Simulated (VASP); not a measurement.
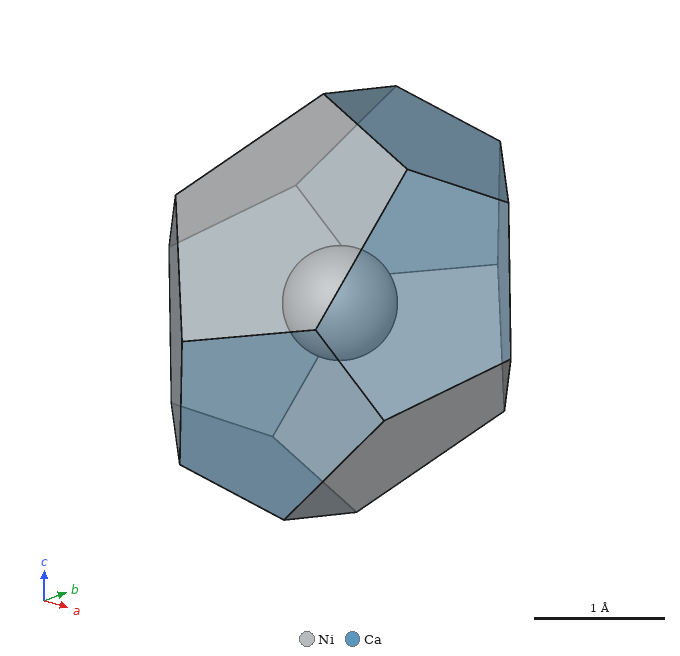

The polyhedron is the computed Voronoi (Dirichlet) cell of the central atom: each face lies in the plane that bisects the line to a neighbour. Central atom: Ni (16d) in CaNi2; faces take the colour of the neighbour behind them. Source: the end point of a relaxation with VASP 6.6.1, VASP Kohn-Sham DFT of a periodic cell, BLYP with D4, VASP PAW PBE potentials, recommended.

CaNi2, space group Fd-3m:1 (No. 227), a = 7.155 Å, b = 7.155 Å, c = 7.155 Å, α = 90.00°, β = 90.00°, γ = 90.00°

| site | Wyckoff | x | y | z |
| --- | --- | --- | --- | --- |
| Ni | 16d | 0.3750 | 0.8750 | 0.1250 |
| Ca | 8a | 0.2500 | 0.2500 | 0.2500 |

Question: What is the volume of this Voronoi cell?

Answer: 14.2 Å³, against a mean of 15.3 Å³ per atom in this structure.

Question: How many faces does the cell have, and of which kinds?

Answer: 12 faces, index ⟨0,0,12,0⟩: a pentagonal dodecahedron: the site is icosahedrally coordinated (Frank–Kasper Z12).

The BLYP+D4 cell relaxation behind this (6 atoms in its input) needed 8.9 min on one MPI rank of Intel Xeon Platinum 8559C (Emerald Rapids). The command was `mpirun -np 1 vasp_std > vasp.out`. The host was shared with other jobs.
